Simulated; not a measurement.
A series of calculations on Sn₂Pt

## 1. One mode

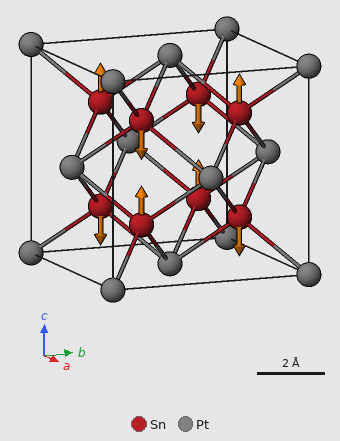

One vibrational mode of solid Sn2Pt at the zone centre. Displacements are drawn as orange arrows; their common scale and sign are arbitrary. Style: ball-and-stick. Shown: the conventional cell (4 times the calculation's cell), slightly off an axis. Lengths and directions refer to the drawn axes.

These are results of DFT LDA, scalar-relativistic, plane waves, PAW, not measurements. Settings: plane-wave cutoff 420 eV; k-point mesh 12 × 12 × 12; occupations fermi dirac; smearing width 0.15 eV; no spin polarisation.

The frequencies depend somewhat on the k-mesh and the smearing.

Give the symmetry, activity and frequency of this mode.

Answer. This is the T₂g mode (triply degenerate; one member of the set is drawn) at 145 cm⁻¹, the highest optical level, Raman-active by symmetry. The Pt atoms stay at rest; atoms of one kind move against one another, with no net shift of their sublattice.

## 2. One mode

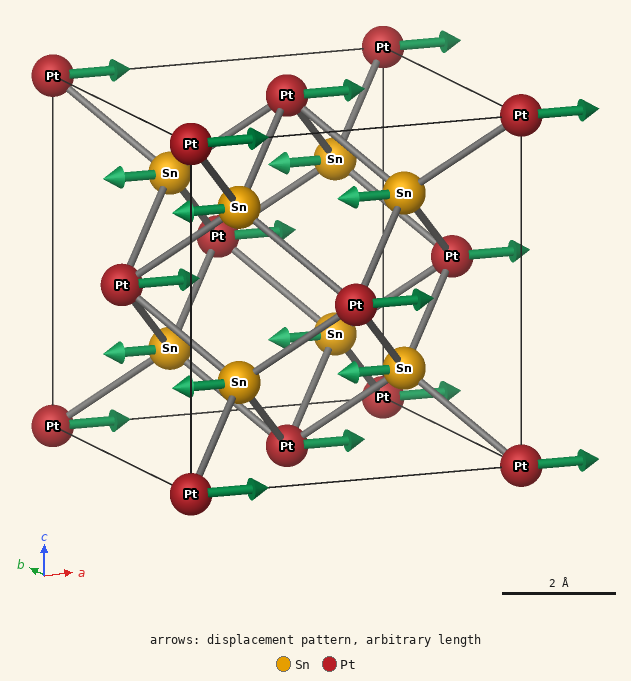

One vibrational mode of a crystal of Sn2Pt at 0.98 times its rest volume at the zone centre. The green arrows are the displacements of the atoms (eigenvector over the root of the mass), of arbitrary overall length and sign. Style: ball-and-stick. Shown: the conventional cell (4 times the calculation's cell), slightly off an axis. Lengths and directions refer to the drawn axes.

Method: DFT LDA, scalar-relativistic, plane waves, PAW.

Input file:
```yaml
crystal:
  lattice:
    - [0.0, 3.1825755954, 3.1825755954]
    - [3.1825755954, 0.0, 3.1825755954]
    - [3.1825755954, 3.1825755954, 0.0]
  atoms:
    - { symbol: Sn, position: [0.25, 0.25, 0.25] }
    - { symbol: Sn, position: [0.75, 0.75, 0.75] }
    - { symbol: Pt, position: [0.0, 0.0, 0.0] }
basis:
  ecutwfc: 420
kpoints:
  mp_grid: { grid: [12, 12, 12] }
hamiltonian:
  xc: lda
scf:
  occupations: { method: fermi_dirac, width: 0.15 }
output:
  eigenvalues: true
phonons:
  method: dfpt
  eigenvectors: true
```

Run as
```bash
dft run input.yaml --threads 1 --pin off --max-ram 3072MiB --backend cpu --events-out ev --progress --plain --runs-dir out
```

The frequencies depend somewhat on the k-mesh and the smearing.

Q: Describe the mode and give its frequency.

A: This is the T₁u mode (triply degenerate; one member of the set is drawn) at 4.22 THz, the lowest optical level, infrared-active by symmetry. The Pt sublattice moves against the Sn sublattice, along a; the kinetic energy is shared as Pt 55 %, Sn 45 %. In this calculation the crystal has no gap, so free carriers would screen its infrared response.

## 3. Softest mode

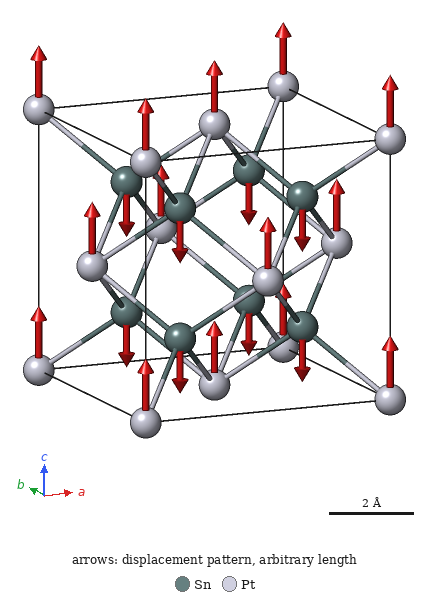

The lowest optical mode of a crystal of Sn$_{2}$Pt relaxed at 2 GPa, space group Fm-3m (No. 225), at the zone centre. The red arrows are the displacements of the atoms (eigenvector over the root of the mass), of arbitrary overall length and sign. The picture is a ball-and-stick view of the conventional cell (4 times the calculation's cell), seen slightly off an axis. Lengths and directions refer to the drawn axes.

Theory: DFT LDA, scalar-relativistic, plane waves, PAW.

The input:
```yaml
crystal:
  lattice:
    - [0.0, 3.1860783448, 3.1860783448]
    - [3.1860783448, 0.0, 3.1860783448]
    - [3.1860783448, 3.1860783448, 0.0]
  atoms:
    - { symbol: Sn, position: [0.25, 0.25, 0.25] }
    - { symbol: Sn, position: [0.75, 0.75, 0.75] }
    - { symbol: Pt, position: [0.0, 0.0, 0.0] }
basis:
  ecutwfc: 420
kpoints:
  mp_grid: { grid: [12, 12, 12] }
hamiltonian:
  xc: lda
scf:
  occupations: { method: fermi_dirac, width: 0.15 }
output:
  eigenvalues: true
phonons:
  method: dfpt
  eigenvectors: true
```

Run as
```bash
dft run input.yaml --threads 1 --pin off --max-ram 3072MiB --backend cpu --events-out ev --progress --plain --runs-dir out
```

The frequencies depend somewhat on the k-mesh and the smearing.

Is this crystal at a minimum with respect to the drawn distortion?

Yes: this softest mode has a real frequency, and so have all others here. That speaks for this wave vector alone: the rest of the zone isn't judged here. This is the T₁u mode (triply degenerate; one member of the set is drawn) at 140 cm⁻¹, the lowest optical level, infrared-active by symmetry. The Pt sublattice moves against the Sn sublattice, along c; the kinetic energy is shared as Pt 55 %, Sn 45 %. In this calculation the crystal has no gap, so free carriers would screen its infrared response.

## 4. Softest mode

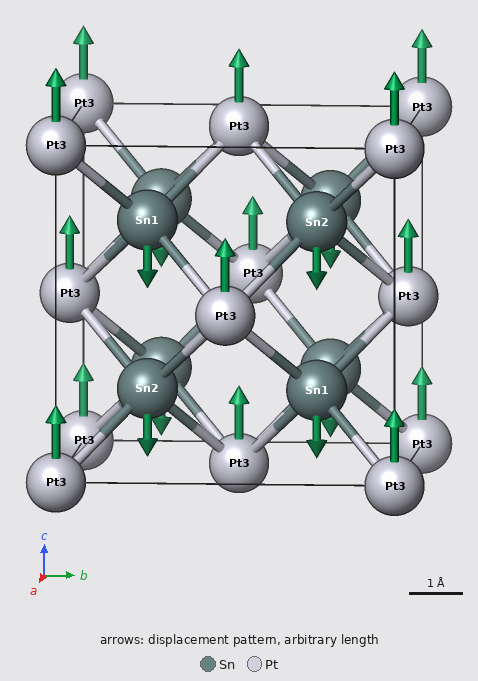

The lowest optical mode of a crystal of Sn2Pt at 1.02 times its rest volume, space group Fm-3m (No. 225), at the zone centre. Displacements are drawn as green arrows; their common scale and sign are arbitrary. A ball-and-stick model of the conventional cell (4 times the calculation's cell), seen from a free direction. Lengths and directions refer to the drawn axes.

Theory: DFT LDA, scalar-relativistic, plane waves, PAW.

Input
```yaml
crystal:
  lattice:
    - [0.0, 3.225299829, 3.225299829]
    - [3.225299829, 0.0, 3.225299829]
    - [3.225299829, 3.225299829, 0.0]
  atoms:
    - { symbol: Sn, position: [0.25, 0.25, 0.25] }
    - { symbol: Sn, position: [0.75, 0.75, 0.75] }
    - { symbol: Pt, position: [0.0, 0.0, 0.0] }
basis:
  ecutwfc: 420
kpoints:
  mp_grid: { grid: [12, 12, 12] }
hamiltonian:
  xc: lda
scf:
  occupations: { method: fermi_dirac, width: 0.15 }
output:
  eigenvalues: true
phonons:
  method: dfpt
  eigenvectors: true
```

Launched with:
```bash
dft run input.yaml --threads 1 --pin off --max-ram 3072MiB --backend cpu --events-out ev --progress --plain --runs-dir out
```

The frequencies depend somewhat on the k-mesh and the smearing.

Is this crystal at a minimum with respect to the drawn distortion?

Answer. Yes: this softest mode has a real frequency, and so have all others here. That speaks for this wave vector alone: the rest of the zone isn't judged here. This is the T₁u mode (triply degenerate; one member of the set is drawn) at 127 cm⁻¹, the lowest optical level, infrared-active by symmetry. The Pt sublattice moves against the Sn sublattice, along c; the kinetic energy is shared as Pt 55 %, Sn 45 %. In this calculation the crystal has no gap, so free carriers would screen its infrared response.

Cost: 4 timed runs behind this (LDA phonon) took 75 to 85 s of wall time each, on one thread of Arm Neoverse V2. The hosts were shared, and the program was a development build.
